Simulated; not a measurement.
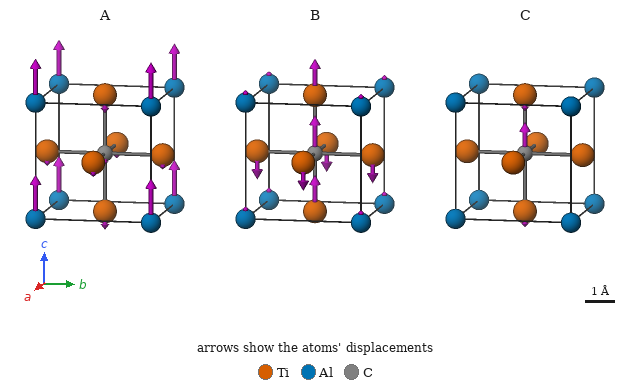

Three optical modes of solid Ti₃AlC at the zone centre, in no order (one member of each degenerate set). The purple arrows are the displacements of the atoms (eigenvector over the root of the mass), of arbitrary overall length and sign. Style: ball-and-stick. Shown: the cell of the calculation, slightly off an axis. Only the shorter bonds are drawn.

All numbers below come from DFT LDA, scalar-relativistic, plane waves, PAW. Set-up: plane-wave cutoff 420 eV; k-point mesh 8 × 8 × 8; occupations fermi dirac; smearing width 0.15 eV; no spin polarisation.

The frequencies depend somewhat on the k-mesh and the smearing.

> Order them from the lowest to the highest frequency (imaginary ones first).

B (231 cm⁻¹), A (263 cm⁻¹), C (720 cm⁻¹). B, T₁u: All motion is along c; the kinetic energy is shared as Ti 84 %, C 15 %, Al 1 %. A, T₁u: All motion is along c; the kinetic energy is shared as Al 84 %, Ti 15 %, C 1 %. C, T₁u: The Al atoms hardly move; all motion is along c; it stretches the shortest C–Ti bonds (2.05 Å); the kinetic energy is shared as C 78 %, Ti 22 %. The crystal is metallic in this run.

Cost: the LDA phonon run behind this took 2.2 min on 2 threads of Intel Xeon at 2.5 GHz (Skylake/Cascade Lake), with a peak memory of 1.2 GiB. The command was `dft run input.yaml --threads 2 --pin off --max-ram 7168MiB --backend cpu --events-out ev --progress --plain --runs-dir out`. The host was shared, and the program was a development build.
